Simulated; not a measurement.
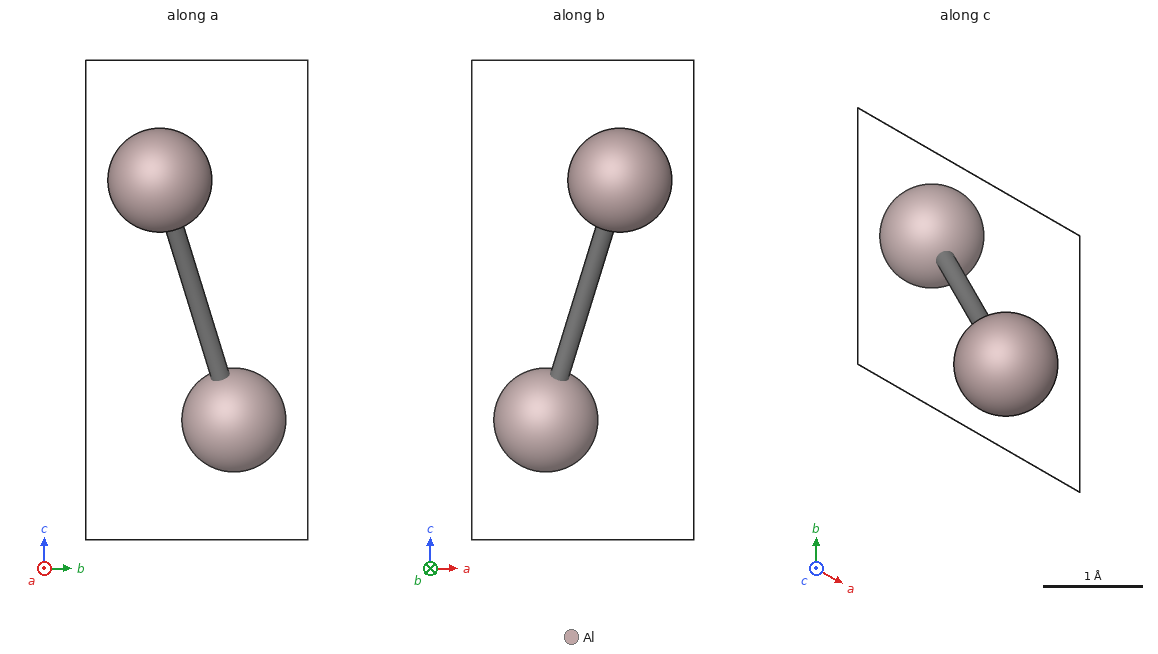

A ball-and-stick rendering, viewed along the a axis, along the b axis and along the c axis. The wireframe shows the conventional unit cell.

Unit-cell dimensions: a = 2.602 Å, b = 2.602 Å, c = 4.867 Å, α = 90.00°, β = 90.00°, γ = 120.00°.

Bond cut-offs: Al–Al up to 2.91 Å (cut-off distances).

Count the atoms in the cell.

2 (aluminium), counting shared atoms by their share.

Determine the space group.

P6_3/mmc (No. 194), with Al on 2c.

Which prototype does it follow?

Hexagonal close-packed (Mg type).

Starting structure: a structure listed in the Materials Project. The cell was then strained or its atoms displaced on purpose. It was run through an electronic-structure code as a DFT input.

At this level of theory the cell isn't at rest (compressed, at 17 GPa), so its distances can differ from those at equilibrium, the more so the softer the solid.

Cost: the PBEsol single point behind this (2 atoms in its input) needed 2.9 s of wall time on one thread (processor not recorded). The program was a development build.
